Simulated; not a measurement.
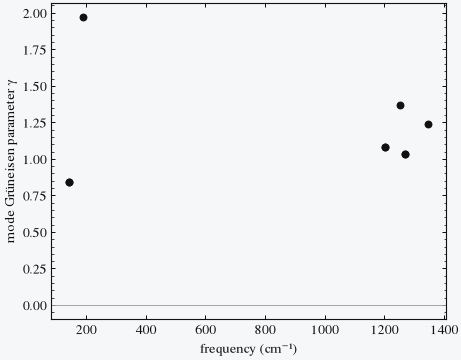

The plot gives the computed mode Grüneisen parameters against frequency.

Method: mode Grüneisen parameters, minus d ln(frequency) over d ln(volume), from cells at 0.98 and 1.02 times the rest volume with shape and atoms relaxed, modes matched by rank; plane waves with PAW datasets, Γ-centred k mesh. Level: PBEsol, no spin polarisation.

Q: For which of these solids was it computed?
A. MgAl₂C₂, P-3m1 (No. 164), 11.4 Å³/atom
B. InPt₃, Pm-3m (No. 221), 15.9 Å³/atom
C. ZrH, P4_2/mmc (No. 131), 12.7 Å³/atom

A: C, ZrH: modes from 142.6 to 1346.8 cm⁻¹. The others give: InPt₃, modes from 103.1 to 185.8 cm⁻¹; MgAl₂C₂, modes from 219.5 to 648.4 cm⁻¹.

For InPt₃, limits of the calculation: metal sensitive to the k mesh.

For ZrH, limits of the calculation: metal sensitive to the k mesh.

Run times: 18 timed runs behind this needed 8.3 s to 5.5 min of wall time each (median 81 s), on one thread of Arm Neoverse V1 or Arm Neoverse V2. The hosts were shared, so the times are rough. The program was a development build.
